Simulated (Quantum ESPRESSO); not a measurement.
## Electronic-structure run of ErC$_{2}$ (part 2 of 2)

ErC$_{2}$ (I4/mmm, 3 atoms in the cell); Kohn-Sham DFT of a periodic cell, PBEsol, SSSP 1.3 efficiency PBE, spin-polarised (Quantum ESPRESSO 7.5); cutoff 748.31 eV, 10×10×10 k-mesh, fermi-dirac of 0.05 eV, collinear spins. The structure derives from a Materials Project entry.

Geometry of the input (Å; fractional positions):
```
-1.8129  1.8129  3.0741
1.8129  -1.8129  3.0741
1.8129  1.8129  -3.0741
Er 0.0000  0.0000  0.0000
C  0.3939  0.3939  -0.0000
C  0.6061  0.6061  0.0000
```

**The program's output, continued**
```
     total energy              =    -913.88515460 Ry
     estimated scf accuracy    <       0.01240501 Ry

     total magnetization       =     2.40 Bohr mag/cell
     absolute magnetization    =     2.50 Bohr mag/cell

     iteration #  6     ecut=    55.00 Ry     beta= 0.30
     Davidson diagonalization with overlap
     ethr =  4.14E-05,  avg # of iterations =  1.7

     total energy              =    -913.89144630 Ry
     estimated scf accuracy    <       0.01787971 Ry

     total magnetization       =     2.55 Bohr mag/cell
     absolute magnetization    =     2.75 Bohr mag/cell

     iteration #  7     ecut=    55.00 Ry     beta= 0.30
     Davidson diagonalization with overlap
     ethr =  4.14E-05,  avg # of iterations =  1.0

     total energy              =    -913.89585266 Ry
     estimated scf accuracy    <       0.00029688 Ry

     total magnetization       =     2.48 Bohr mag/cell
     absolute magnetization    =     2.63 Bohr mag/cell

     iteration #  8     ecut=    55.00 Ry     beta= 0.30
     Davidson diagonalization with overlap
     ethr =  9.90E-07,  avg # of iterations =  4.1

     total energy              =    -913.89627442 Ry
     estimated scf accuracy    <       0.00048935 Ry

     total magnetization       =     2.48 Bohr mag/cell
     absolute magnetization    =     2.63 Bohr mag/cell

     iteration #  9     ecut=    55.00 Ry     beta= 0.30
     Davidson diagonalization with overlap
     ethr =  9.90E-07,  avg # of iterations =  1.9

     total energy              =    -913.89644881 Ry
     estimated scf accuracy    <       0.00003952 Ry

     total magnetization       =     2.50 Bohr mag/cell
     absolute magnetization    =     2.66 Bohr mag/cell

     iteration # 10     ecut=    55.00 Ry     beta= 0.30
     Davidson diagonalization with overlap
     ethr =  1.32E-07,  avg # of iterations =  1.6

     total energy              =    -913.89644543 Ry
     estimated scf accuracy    <       0.00004861 Ry

     total magnetization       =     2.50 Bohr mag/cell
     absolute magnetization    =     2.66 Bohr mag/cell

     iteration # 11     ecut=    55.00 Ry     beta= 0.30
     Davidson diagonalization with overlap
     ethr =  1.32E-07,  avg # of iterations =  1.0

     total energy              =    -913.89645067 Ry
     estimated scf accuracy    <       0.00000529 Ry

     total magnetization       =     2.50 Bohr mag/cell
     absolute magnetization    =     2.65 Bohr mag/cell

     iteration # 12     ecut=    55.00 Ry     beta= 0.30
     Davidson diagonalization with overlap
     ethr =  1.76E-08,  avg # of iterations =  1.3

     total energy              =    -913.89645179 Ry
     estimated scf accuracy    <       0.00000004 Ry

     total magnetization       =     2.50 Bohr mag/cell
     absolute magnetization    =     2.65 Bohr mag/cell

     iteration # 13     ecut=    55.00 Ry     beta= 0.30
     Davidson diagonalization with overlap
     ethr =  1.41E-10,  avg # of iterations =  3.9

     total energy              =    -913.89645187 Ry
     estimated scf accuracy    <       0.00000002 Ry

     total magnetization       =     2.50 Bohr mag/cell
     absolute magnetization    =     2.65 Bohr mag/cell

     iteration # 14     ecut=    55.00 Ry     beta= 0.30
     Davidson diagonalization with overlap
     ethr =  7.07E-11,  avg # of iterations =  2.0

     total energy              =    -913.89645194 Ry
     estimated scf accuracy    <       0.00000002 Ry

     total magnetization       =     2.50 Bohr mag/cell
     absolute magnetization    =     2.65 Bohr mag/cell

     iteration # 15     ecut=    55.00 Ry     beta= 0.30
     Davidson diagonalization with overlap
     ethr =  6.42E-11,  avg # of iterations =  2.0

     total energy              =    -913.89645199 Ry
     estimated scf accuracy    <       0.00000002 Ry

     total magnetization       =     2.50 Bohr mag/cell
     absolute magnetization    =     2.65 Bohr mag/cell

     iteration # 16     ecut=    55.00 Ry     beta= 0.30
     Davidson diagonalization with overlap
     ethr =  5.50E-11,  avg # of iterations =  1.0

     total energy              =    -913.89645195 Ry
     estimated scf accuracy    <       0.00000001 Ry

     total magnetization       =     2.50 Bohr mag/cell
     absolute magnetization    =     2.65 Bohr mag/cell

     iteration # 17     ecut=    55.00 Ry     beta= 0.30
     Davidson diagonalization with overlap
     ethr =  4.51E-11,  avg # of iterations =  1.0

     total energy              =    -913.89645199 Ry
     estimated scf accuracy    <       0.00000002 Ry

     total magnetization       =     2.50 Bohr mag/cell
     absolute magnetization    =     2.65 Bohr mag/cell

     iteration # 18     ecut=    55.00 Ry     beta= 0.30
     Davidson diagonalization with overlap
     ethr =  4.51E-11,  avg # of iterations =  2.0

     total energy              =    -913.89644654 Ry
     estimated scf accuracy    <       0.00000002 Ry

     total magnetization       =     2.50 Bohr mag/cell
     absolute magnetization    =     2.65 Bohr mag/cell

     iteration # 19     ecut=    55.00 Ry     beta= 0.30
     Davidson diagonalization with overlap
     ethr =  4.51E-11,  avg # of iterations =  4.0

     total energy              =    -913.89642153 Ry
     estimated scf accuracy    <       0.00000002 Ry

     total magnetization       =     2.50 Bohr mag/cell
     absolute magnetization    =     2.65 Bohr mag/cell

     iteration # 20     ecut=    55.00 Ry     beta= 0.30
     Davidson diagonalization with overlap
     ethr =  4.51E-11,  avg # of iterations =  5.1

     total energy              =    -913.89644959 Ry
     estimated scf accuracy    <          5.2E-09 Ry

     total magnetization       =     2.50 Bohr mag/cell
     absolute magnetization    =     2.65 Bohr mag/cell

     iteration # 21     ecut=    55.00 Ry     beta= 0.30
     Davidson diagonalization with overlap
     ethr =  1.72E-11,  avg # of iterations =  3.1

     total energy              =    -913.89643358 Ry
     estimated scf accuracy    <          1.7E-09 Ry

     total magnetization       =     2.50 Bohr mag/cell
     absolute magnetization    =     2.65 Bohr mag/cell

     iteration # 22     ecut=    55.00 Ry     beta= 0.30
     Davidson diagonalization with overlap
     ethr =  5.51E-12,  avg # of iterations =  6.2

     total energy              =    -913.89643828 Ry
     estimated scf accuracy    <          9.0E-09 Ry

     total magnetization       =     2.50 Bohr mag/cell
     absolute magnetization    =     2.65 Bohr mag/cell

     iteration # 23     ecut=    55.00 Ry     beta= 0.30
     Davidson diagonalization with overlap
     ethr =  5.51E-12,  avg # of iterations =  5.9

     Magnetic moment per site  (integrated on atomic sphere of radius R)
     atom   1 (R=0.236)  charge= 18.6545  magn=  2.5606
     atom   2 (R=0.127)  charge=  1.3145  magn= -0.0033
     atom   3 (R=0.127)  charge=  1.3145  magn= -0.0033

     End of self-consistent calculation

     Number of k-points >= 100: set verbosity='high' to print the bands.

     the Fermi energy is    12.9511 ev

!    total energy              =    -913.89644994 Ry
     total all-electron energy =     -1029.424646 Ry
     estimated scf accuracy    <          4.2E-10 Ry
     smearing contrib. (-TS)   =      -0.00476486 Ry
     internal energy E=F+TS    =    -913.89168508 Ry

     The total energy is F=E-TS. E is the sum of the following terms:
     one-electron contribution =    -243.94827022 Ry
     hartree contribution      =     127.82038339 Ry
     xc contribution           =     -41.83632433 Ry
     ewald contribution        =    -263.95279418 Ry
     one-center paw contrib.   =    -491.97467973 Ry

     total magnetization       =     2.50 Bohr mag/cell
     absolute magnetization    =     2.65 Bohr mag/cell

     convergence has been achieved in  23 iterations

     Forces acting on atoms (cartesian axes, Ry/au):

     atom    1 type  1   force =    -0.00000000   -0.00000000   -0.00000000
     atom    2 type  2   force =     0.00000000    0.00000000    0.02526548
     atom    3 type  2   force =     0.00000000    0.00000000   -0.02526548

     Total force =     0.035731     Total SCF correction =     0.000009

     Computing stress (Cartesian axis) and pressure

          total   stress  (Ry/bohr**3)                   (kbar)     P=      -29.04
  -0.00009090  -0.00000000  -0.00000000          -13.37       -0.00       -0.00
  -0.00000000  -0.00009090  -0.00000000           -0.00      -13.37       -0.00
   0.00000000  -0.00000000  -0.00041034            0.00       -0.00      -60.36

=------------------------------------------------------------------------------=
   JOB DONE.
=------------------------------------------------------------------------------=
```

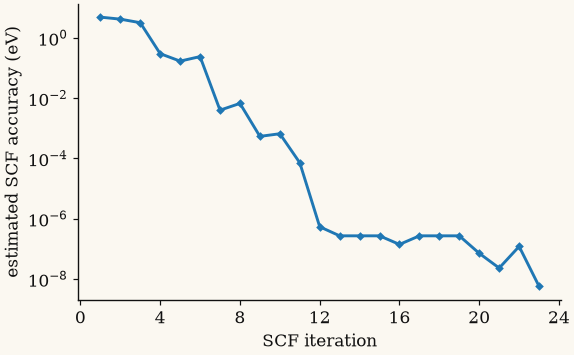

Convergence of the self-consistent field: estimated SCF accuracy against the iteration. The field takes 23 iterations in all.

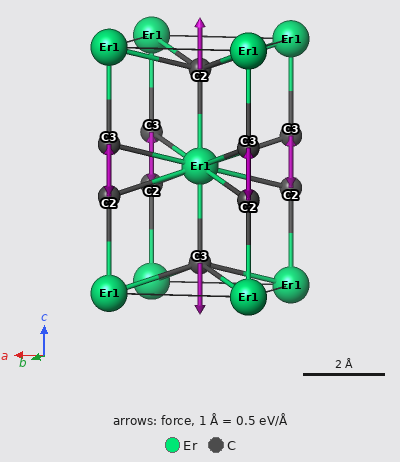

Forces on the atoms as pink arrows (ball-and-stick view of the cell 2 times as large as that of the calculation, set on its symmetry axes, seen at an oblique angle; atoms are numbered from 1 in the order of the input). The largest act on C2, C3 (0.65 eV/Å). The geometry is not a stationary point of this energy.

Cost: the PBEsol band structure behind this (3 atoms in its input) needed 2.7 min of wall time on 2 MPI ranks of Intel Xeon 6975P-C (Granite Rapids). The host was shared with other jobs, which can slow a run.
